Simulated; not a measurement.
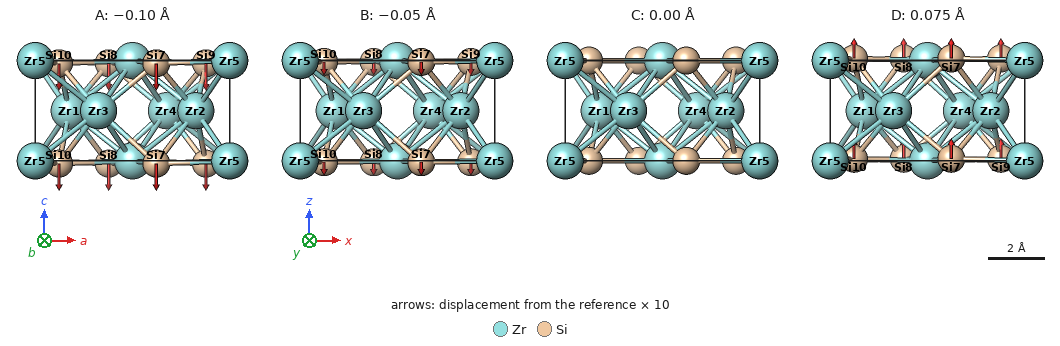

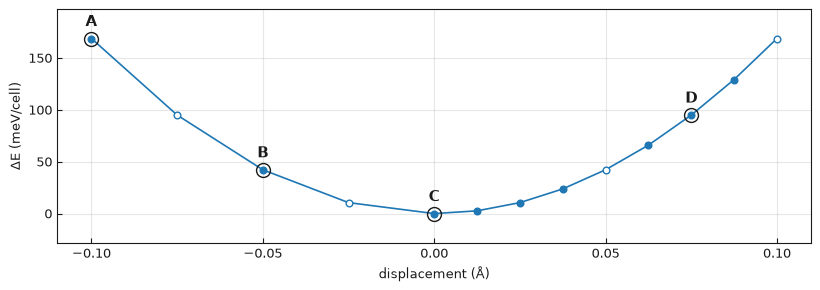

Crystalline Zr3Si2 (P4/mbm): the whole Si sublattice is shifted rigidly, along Cartesian [0 0 1], all else fixed. The lettered frames are marked on the plot. Hollow markers are points alike by symmetry, not computed again. A ball-and-stick model of the cell of the calculation, seen along the b axis. Red arrows: displacements from the reference.

These are results of DFT PBEsol, scalar-relativistic, plane waves, PAW, not measurements. Set-up: plane-wave cutoff 420 eV; k-point mesh 6 × 6 × 12; occupations gaussian; smearing width 0.15 eV; no spin polarisation. Energies (free energies at the smearing named) are counted from the relaxed crystal.

Question: Read off the main features of the energy profile.

Answer: The lowest computed point lies at the displacement 0.00 Å (0.0 meV/cell). At the ends of the scan the energy is 168.8 meV/cell (−0.10 Å) and 168.8 meV/cell (0.10 Å). A fit over the points gives a curvature at zero of about 34 eV/Å² per cell. The well is symmetric. The distortion takes the space group from P4/mbm to P4bm.

Cost: 9 of the runs behind this (PBEsol single point; inputs of 10 atoms) took 19 to 40 s of wall time each (median 28 s), on 2 threads of Arm Neoverse V2. Launch command: `dft run input.yaml --threads 2 --pin off --max-ram 5120MiB --backend cpu --events-out ev --progress --plain --runs-dir out`. The hosts were shared with other jobs. The program was a development build.
